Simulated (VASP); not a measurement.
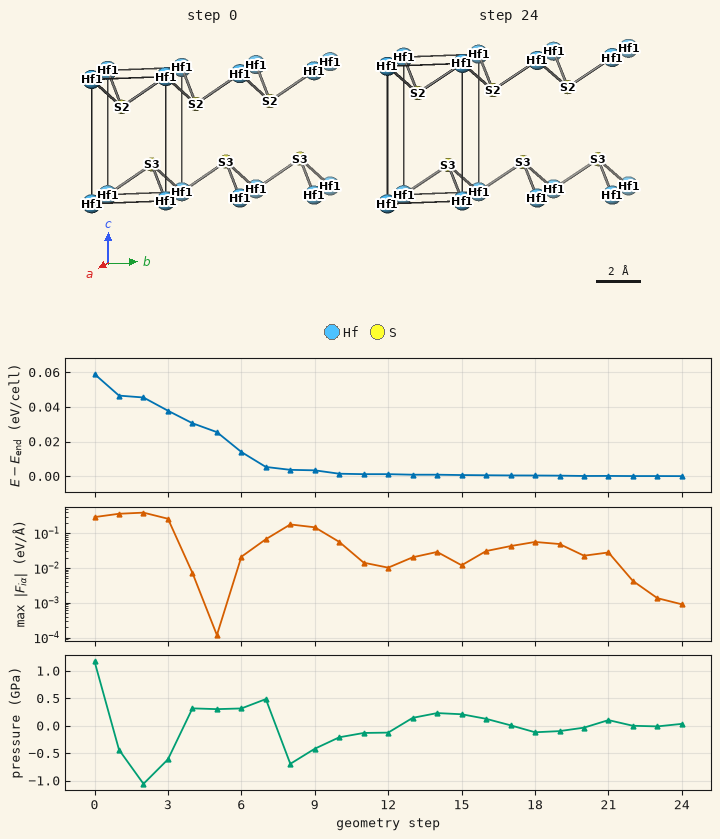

First and last geometry of a relaxation of crystalline HfS$_{2}$ (set up in P-3m1), with the history of the run. A ball-and-stick model of the cell of the calculation, repeated 1 × 3 × 1 with one cell outlined, seen slightly off an axis.

The run lets cell and atoms move.

Computed with Kohn-Sham DFT of a periodic cell, HSE06, VASP PAW PBE potentials, recommended in VASP.

Input file:
```
SYSTEM = HfS2
PREC     = Accurate       ! precision mode
ENCUT    = 520            ! plane-wave cutoff, eV
EDIFF    = 1E-6           ! SCF threshold, eV
ISMEAR   = 0              ! smearing method
SIGMA    = 0.03           ! smearing width, eV
LREAL    = .FALSE.        ! projectors in reciprocal space
LASPH    = .TRUE.         ! aspherical terms in the spheres
NELM     = 80             ! most SCF steps
ALGO     = Normal         ! electronic algorithm
ISIF     = 3              ! what is computed and relaxed
LWAVE    = .FALSE.        ! write WAVECAR
LCHARG   = .FALSE.        ! write CHGCAR
GGA      = PE             ! functional
LHFCALC  = .TRUE.         ! exact exchange
HFSCREEN = 0.2            ! screening, 1/A
PRECFOCK = Fast         
IBRION   = 2              ! ionic algorithm
NSW      = 25             ! ionic steps
EDIFFG   = -0.01          ! ionic threshold
KPAR     = 4            
ISTART   = 1
```

Command:
```bash
cat potpaw_PBE.64/Hf_pv/POTCAR potpaw_PBE.64/S/POTCAR > POTCAR
cp INCAR.step1 INCAR
mpirun -np 4 vasp_std > vasp.out
cp INCAR.step2 INCAR
mpirun -np 4 vasp_std > vasp.out
```

Question: Read the history and describe the run.

Answer: The relaxation stopped without meeting its thresholds, so the last structure isn't shown to be converged. Over 24 geometry steps the energy falls by 59.0 meV per cell of the calculation. Largest force component: 0.29 eV/Å at the start, 0.0009 eV/Å at the end. The pressure goes from 1.17 to 0.03 GPa. The largest moves relative to the cell, 0.18 Å, are those of S2 and S3. S3 goes along −c. Hf stays in place. The volume changes by +13.0 %, with a = b 3.597 → 3.634 Å (+1.0 %), c 5.770 → 6.386 Å (+10.7 %). The space group stays P-3m1 (No. 164). The volume changes by over a tenth within one run on a fixed set of plane waves, so the end point should be relaxed again from the new cell.

Limits of the set-up: without a dispersion correction the spacing of layers or molecules that only dispersion holds together is unreliable.

The HSE06 cell relaxation behind this (3 atoms in its input) lasted 63 min of wall time on 4 MPI ranks of Intel Xeon Platinum 8488C (Sapphire Rapids). The host was shared, so the time is rough.
